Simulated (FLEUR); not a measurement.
**Energy of LuTe along an even scaling of the cell**

System: LuTe (2 atoms in the cell).
Method: Kohn-Sham DFT of a periodic cell, PBE, all-electron, no spin polarisation (FLEUR MaX-R8.1 (later development tree)).

The 7 runs differ only in the geometry, by an even scaling of the cell at fixed fractional positions. The structure derives from an entry of the Crystallography Open Database.

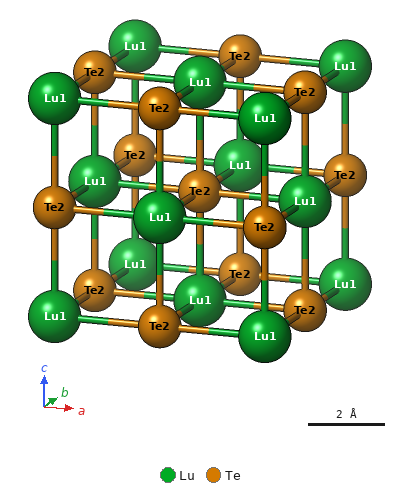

Figure 1. The structure of run 4 (ball-and-stick view of the cell 4 times as large as that of the calculation, set on its symmetry axes, seen slightly off an axis; atoms are numbered from 1 in the order of the input).

## Input of run 4
```
<?xml version="1.0" encoding="UTF-8" standalone="no"?>
<fleurInput fleurInputVersion="0.39">
   <comment>
      LuTe                                                                                                
   </comment>
   <calculationSetup>
      <cutoffs Kmax="4.21" Gmax="13.0" GmaxXC="13.0" numbands="0"/>
      <scfLoop itmax="60" minDistance="0.00001" maxIterBroyd="15" imix="Anderson" alpha="0.05" precondParam="0.0" spinf="2.0" sdNocoIR="T"/>
      <coreElectrons ctail="T" frcor="F" kcrel="0" coretail_lmax="0"/>
      <xcFunctional name="pbe" relativisticCorrections="F"/>
      <magnetism jspins="1"/>
      <soc l_soc="F" theta="0.0" phi="0.0" spav="F"/>
      <expertModes spex="0" secvar="F"/>
      <geometryOptimization l_f="T" forcealpha="1.0" forcemix="BFGS" epsdisp="0.0005" epsforce="0.0002"/>
      <ldaU l_linMix="F" mixParam="0.05" spinf="1.0"/>
   </calculationSetup>
   <cell>
      <bzIntegration valenceElectrons="47.0" mode="hist" fermiSmearingEnergy="0.00183747">
         <kPointListSelection listName="default-1"/>
         <!-- k-points included here -->
         <xi:include xmlns:xi="http://www.w3.org/2001/XInclude" href="kpts.xml"> </xi:include>
      </bzIntegration>
      <!-- symmetry operations included here -->
      <xi:include xmlns:xi="http://www.w3.org/2001/XInclude" href="sym.xml"> </xi:include>
      <bulkLattice scale="1.0">
         <bravaisMatrix>
            <row-1>    0.0000000000000000     5.6323287143703000     5.6323287143703000</row-1>
            <row-2>    5.6323287143703000     0.0000000000000000     5.6323287143703000</row-2>
            <row-3>    5.6323287143703000     5.6323287143703000     0.0000000000000000</row-3>
         </bravaisMatrix>
      </bulkLattice>
   </cell>
   <atomSpecies>
      <species name="Lutetium (Lu)" element="Lu" atomicNumber="71">
         <mtSphere radius="2.66" gridPoints="879" logIncrement="0.015"/>
         <atomicCutoffs lmax="11" lnonsphr="8"/>
         <electronConfig flipSpins="F">
            <coreConfig>(1s1/2) (2s1/2) (2p1/2) (2p3/2) (3s1/2) (3p1/2) (3p3/2) (4s1/2) (3d3/2) (3d5/2) (4p1/2) (4p3/2) (4d3/2) (4d5/2)</coreConfig>
            <valenceConfig>(5s1/2) (5p1/2) (5p3/2) (6s1/2) (4f5/2) (4f7/2) (5d3/2) (5d5/2)</valenceConfig>
            <stateOccupation state="(5d3/2)" spinUp="0.200000" spinDown="0.200000"/>
            <stateOccupation state="(5d5/2)" spinUp="0.300000" spinDown="0.300000"/>
         </electronConfig>
         <energyParameters s="6" p="6" d="5" f="4"/>
         <lo type="SCLO" l="0" n="5" eDeriv="0"/>
         <lo type="SCLO" l="1" n="5" eDeriv="0"/>
         <lo type="SCLO" l="2" n="5" eDeriv="2"/>
         <lo type="SCLO" l="3" n="4" eDeriv="2"/>
      </species>
      <species name="Tellurium (Te)" element="Te" atomicNumber="52">
         <mtSphere radius="2.33" gridPoints="797" logIncrement="0.016"/>
         <atomicCutoffs lmax="10" lnonsphr="8"/>
         <electronConfig flipSpins="F">
            <coreConfig>(1s1/2) (2s1/2) (2p1/2) (2p3/2) (3s1/2) (3p1/2) (3p3/2) (4s1/2) (3d3/2) (3d5/2)</coreConfig>
            <valenceConfig>(4p1/2) (4p3/2) (5s1/2) (4d3/2) (4d5/2) (5p1/2) (5p3/2)</valenceConfig>
            <stateOccupation state="(5p1/2)" spinUp="0.666667" spinDown="0.666667"/>
            <stateOccupation state="(5p3/2)" spinUp="1.333333" spinDown="1.333333"/>
         </electronConfig>
         <energyParameters s="5" p="5" d="5" f="4"/>
         <lo type="SCLO" l="1" n="4" eDeriv="0"/>
         <lo type="SCLO" l="1" n="4" eDeriv="1"/>
         <lo type="SCLO" l="2" n="4" eDeriv="0"/>
         <lo type="SCLO" l="2" n="4" eDeriv="1"/>
         <lo type="SCLO" l="0" n="5" eDeriv="2"/>
         <lo type="SCLO" l="3" n="4" eDeriv="2"/>
      </species>
   </atomSpecies>
   <atomGroups>
      <atomGroup species="Lutetium (Lu)">
         <relPos label="                   1">.0000000000 .0000000000 .0000000000</relPos>
         <force calculate="T" relaxXYZ="TTT"/>
      </atomGroup>
      <atomGroup species="Tellurium (Te)">
         <relPos label="                   2">1.000/2.000 1.000/2.000 1.000/2.000</relPos>
         <force calculate="T" relaxXYZ="TTT"/>
      </atomGroup>
   </atomGroups>
   <output dos="F" band="F" slice="F">
      <checks vchk="F" cdinf="F"/>
      <bandDOS minEnergy="-.5*Htr" maxEnergy="0.5*Htr" sigma="0.015" storeEVData="T"/>
      <vacuumDOS vacdos="F" integ="F" star="F" nstars="0" locx1="0.0" locy1="0.0" locx2="0.0" locy2="0.0" nstm="0" tworkf="0.0"/>
      <unfoldingBand unfoldBand="F" supercellX="1" supercellY="1" supercellZ="1"/>
      <plotting iplot="0" polar="F">
         <plot TwoD="T" vec1="  1.0  0.0  0.0" vec2="  0.0  1.0  0.0" vec3="  0.0  0.0  1.0" zero="  0.0  0.0  0.0" file="plot"/>
      </plotting>
      <chargeDensitySlicing numkpt="0" minEigenval="0.0" maxEigenval="0.0" nnne="0" pallst="F"/>
      <specialOutput eonly="F"/>
      <moessbauerParams electricFieldGradient="T" isomerShift="T" coreHyperfine="T" valenceHyperfine="T"/>
      <magneticCircularDichroism mcd="F" energyLo="-10.0" energyUp="0.0"/>
   </output>
  <!-- We include the file relax.xml here to enable relaxations (see documentation) -->
  <xi:include xmlns:xi="http://www.w3.org/2001/XInclude" href="relax.xml"> <xi:fallback/> </xi:include>
</fleurInput>
```

Command:
```bash
inpgen -f crystal.txt -profile fastHighL; fleur_MPI
```

Run 2 has the same physical settings and fractional positions; its lattice vectors (Å) are:
```
   0.000000    2.940218    2.940218
   2.940218    0.000000    2.940218
   2.940218    2.940218    0.000000
```

## Results, with one run withheld

| run | volume per atom (Å³) | free energy per atom, from the lowest run given (meV) |
| --- | --- | --- |
| 1 | 24.888 | 68.44 |
| 2 | 25.418 | ? |
| 3 | 25.947 | 24.27 |
| 4 | 26.477 | 11.21 |
| 5 | 27.006 | 3.25 |
| 6 | 27.536 | 0.00 |
| 7 | 28.066 | 0.80 |

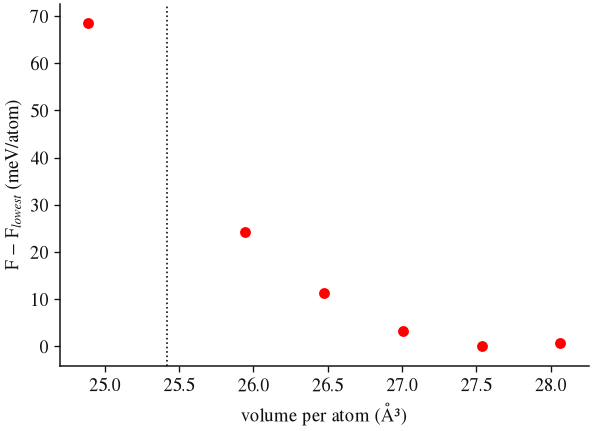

Figure 2. Free energy per atom of the runs given; the dotted line marks run 2.

Fit the runs given and predict run 2.

A cubic polynomial in V^(−2/3) (the Birch–Murnaghan form), fitted to the 6 runs given, misses them by at most 0.03 meV per atom. With x = V^(−2/3) − 0.11217 Å⁻², it reads F = 8.592 + 6075.5 x + 1.0624e+06 x² + 3.8949e+06 x³ (meV per atom). At run 2 it gives 43.10 meV per atom, and the run itself gives 43.19. The fit has its minimum at 27.687 Å³ per atom, where V d²F/dV² gives 63.2 GPa: the bulk modulus at this level, since symmetry fixes the shape and the positions.

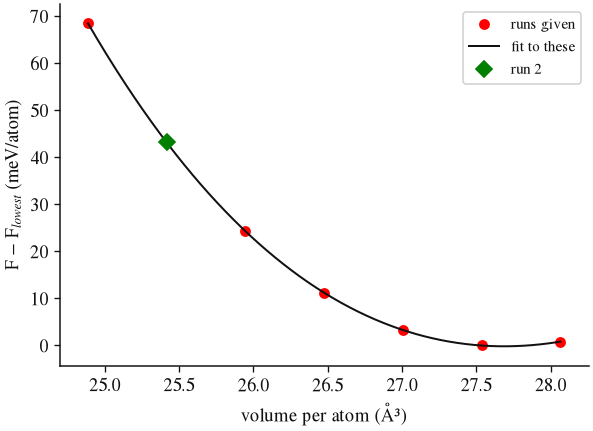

Figure 3. The fit and the withheld run.

## Output (run 2)
```
Welcome to FLEUR        (www.flapw.de)
      MaX-Release 8.1          (www.max-centre.eu)

 ========== k-point set info ==========
 Selected k-point list: default-1
 k-point list type: mesh
 8 x 8 x 8
 Number of k points: 29

 ------------Calculation Setup---------------------------
 Number of MPI-tasks      :            1
 Number of PE/node        :            1
 Number of OMP-threads    :            1
 Most efficient MPI parallelization for:
           1          29
 Additional eigenvalue parallelization possible
 Number of basis functions:          529
 Approximate size of matrices (H+S) per k-point:         0.004 GB
 --------------------------------------------------------

 Iteration:     1   Distance:       6.99773273 me/bohr^3

 Iteration:     2   Distance:       6.29410570 me/bohr^3

 Iteration:     3   Distance:       3.92031421 me/bohr^3

 Iteration:     4   Distance:       1.22504700 me/bohr^3

 Iteration:     5   Distance:       0.94156112 me/bohr^3

 Iteration:     6   Distance:       0.23898387 me/bohr^3

 Iteration:     7   Distance:       0.28085998 me/bohr^3

 Iteration:     8   Distance:       0.08008145 me/bohr^3

 Iteration:     9   Distance:       0.01519629 me/bohr^3

 Iteration:    10   Distance:       0.01693755 me/bohr^3

 Iteration:    11   Distance:       0.00086072 me/bohr^3

 Iteration:    12   Distance:       0.00065286 me/bohr^3

 Iteration:    13   Distance:       0.00036465 me/bohr^3

 Iteration:    14   Distance:       0.00002753 me/bohr^3

 Iteration:    15   Distance:       0.00002335 me/bohr^3

 Iteration:    16   Distance:       0.00001880 me/bohr^3

 Iteration:    17   Distance:       0.00000673 me/bohr^3

 ********************************************************************
 Run finished successfully
 Stop message:
   all done
 ********************************************************************
```

Wall-clock times with 2 atoms in the input: PBE equation of state (6 runs), 41 to 51 s each; PBE single point, 93 s. They ran on one thread of Intel Xeon Platinum 8488C (Sapphire Rapids). The times give a sense of scale, and aren't a controlled comparison. The hosts were shared with other jobs, which can slow a run.
